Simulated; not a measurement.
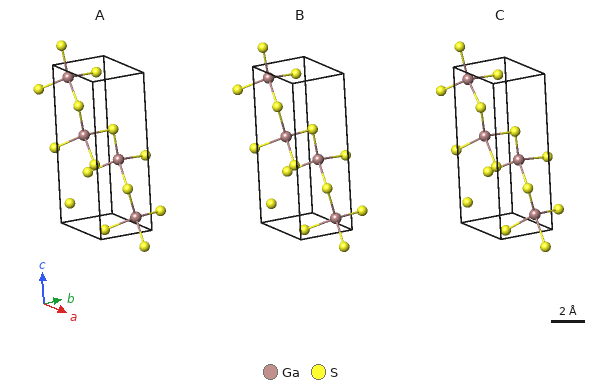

3 geometries from one relaxation of crystalline Ga$_{2}$S$_{3}$ (built on the database structure type), in shuffled order. The picture is a ball-and-stick view of the cell of the calculation, reduced to other axes, seen from a free direction. Lengths and directions refer to the drawn axes.

Case: shaken.

Theory: DFT, PBEsol, plane waves, PAW. Settings: plane-wave cutoff 420 eV; k-point mesh 6 × 6 × 6; occupations fermi dirac; smearing width 0.05 eV; no spin polarisation; cell and atoms relaxed; force threshold 0.01 eV/Å; at most 120 steps.

**Order the frames from highest to lowest energy.**

C, A, B. They are steps 0, 1, 5, at +149 meV per atom, +18.5 meV per atom relative to the last. The energy falls by 149 meV per atom in 4 accepted moves (5 points after the start). The largest force component goes from 3.3 to 0.0039 eV/Å. The pressure goes from 3.45 to −0.02 GPa. At 1 point the geometry stayed and the basis and grid were re-selected for the new cell (energy shift of less than 0.05 meV per atom at most each time). The largest move relative to the cell is that of an S atom, 0.27 Å roughly along [3 1 0]. Largest moves by element: S 0.27 Å, Ga 0.25 Å. The drawn cell changes as follows: a 3.648 → 3.652 Å (+0.1 %), b 6.376 → 6.381 Å (+0.1 %), c 9.804 → 9.831 Å (+0.3 %), β 100.1° → 100.7°, γ 106.5° → 106.6°; the volume changes by +0.1 %. Near-neighbour distances that change, for instance: Ga–S 2.040 → 2.314 Å, Ga–S 2.578 → 2.323 Å, Ga–S 2.517 → 2.323 Å, Ga–S 2.021 → 2.206 Å. Among the angles between lasting bonds that change: Ga–S–Ga 121.2° → 109.5°, S–Ga–S 118.9° → 108.2°, S–Ga–S 104.0° → 112.6°. The space group (tolerance 0.01 Å) goes from P1 (No. 1) to Imm2 (No. 44).

Run time: the PBEsol relaxation behind this (10 atoms in its input) took 5.9 min on 2 threads of Arm Neoverse V2, with a peak memory of 1.1 GiB. Command: `dft run input.yaml --threads 2 --pin off --max-ram 2211MiB --backend cpu --events-out ev --progress --plain --runs-dir out`. The host was shared with other jobs. The program was a development build.
